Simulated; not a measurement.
Co3O4, 56 atoms, a = 7.80 Å, b = 7.80 Å, c = 7.80 Å, α = 90.00°, β = 90.00°, γ = 90.00°.

Space group Fd-3m; changed on purpose from its base cell (volume × 0.91, shape and atoms relaxed); computed pressure about 27 GPa in this cell; the SCF solution may not be the lowest one; the program warned that another magnetic order may lie lower; spin-polarised.

Method: DFT r2SCAN, scalar-relativistic, plane waves, PAW.

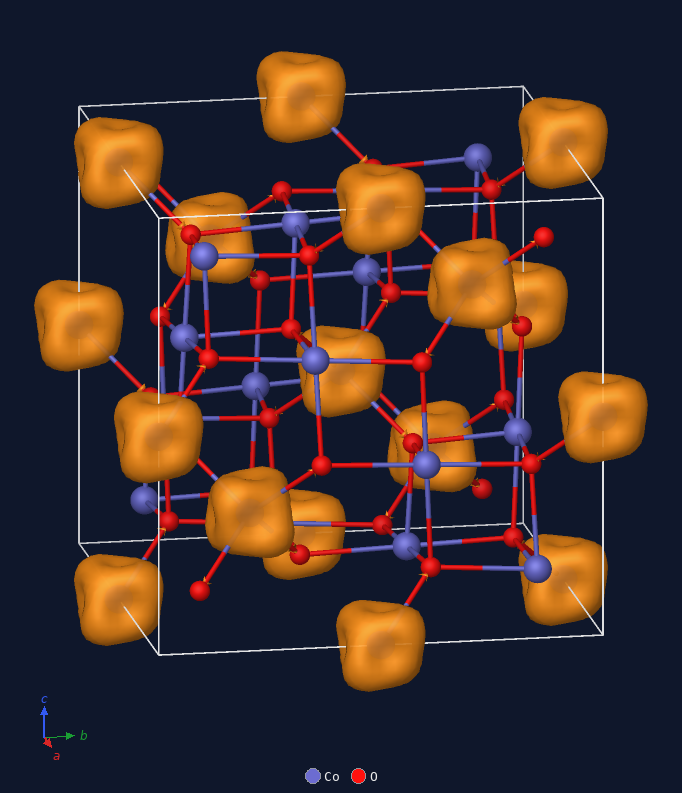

Co3O4. Isosurfaces of the magnetisation density (up minus down) at +0.2 (orange) and −0.2 e/Å³ (purple), seen slightly off an axis. Sticks mark near contacts.

In a PAW calculation such maps are meaningful between the atoms, not at the nuclei.

Where is the spin, and how is it ordered?

Answer. The spin density sits on Co: +2.3 μB (×8) in one cell of 56 atoms, with smaller moments on other sites: Co (up to +0.07 μB) and O (up to +0.06 μB): parallel moments (a ferromagnetic arrangement) in this solution. The cell of the calculation (14 atoms) carries 6.0 μB of net spin moment. Only one sign reaches the isovalue.

Timing: the r2SCAN relaxation behind this (14 atoms in its input) took 1.9 min of wall time on 4 threads of Intel Xeon Platinum 8259CL (Skylake/Cascade Lake), with a peak memory of 1.4 GiB. The host was shared, so the time is rough. The program was a development build.
